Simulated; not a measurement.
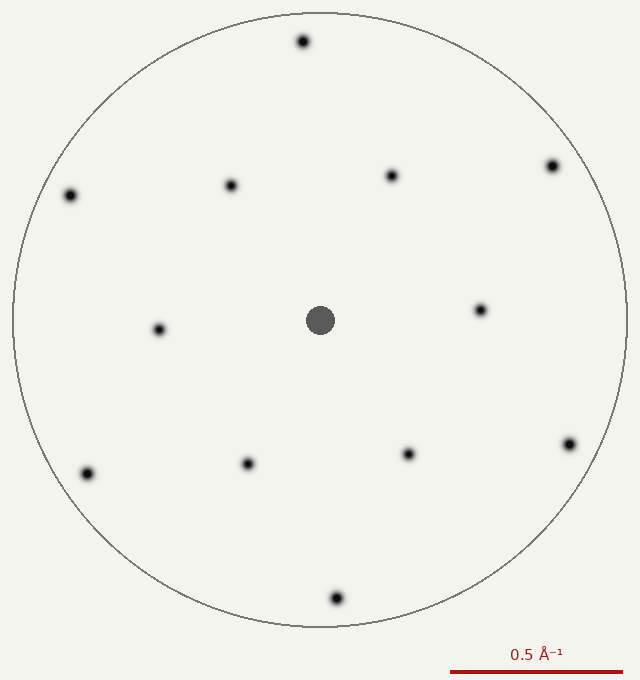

Simulated LEED pattern at 180 eV and normal incidence, from the upper face of a slab model. Spot positions follow from the surface net; brightness is a rough single-scattering estimate from the outer layers, good only for telling present from absent.

Find the real-space surface cell from the pattern.

The spots form a hexagonal reciprocal net with shortest vectors 0.468 and 0.468 Å⁻¹ at 60.0°. The primitive real-space mesh has edges 2.46 and 2.46 Å at 60.0° (or its supplement) and area 5.3 Å².

The slab has composition C7O (8 atoms a cell, 11.3 Å thick). Structure: the end point of a relaxation in a fixed cell under constraints with the program, DFT PBE+D3(BJ), scalar-relativistic, plane waves, PAW.

```xyz
8
Lattice="2.4650 0.0000 0.0000 -1.2325 2.1347 0.0000 0.0000 0.0000 26.8905" Properties=species:S:1:pos:R:3 pbc="T T T"
C     0.0000    0.0000    8.5000
C     0.0000    1.4231    8.5000
C     0.0000    0.1670   11.8778
C     1.2325    0.8785   11.8778
C     0.0000    0.2440   15.2684
C     0.0000    1.6672   15.2687
C     0.0000    0.2140   18.6817
O     0.0000    0.2143   19.8159
```

Which atoms form the outermost layer?

The highest atoms of the upper face (within 0.6 Å of the top) are O; the spot positions alone do not show this.

Time and hardware: the PBE+D3(BJ) relaxation behind this (8 atoms in its input) needed 4.6 min on one thread (processor not recorded). The program was a development build.
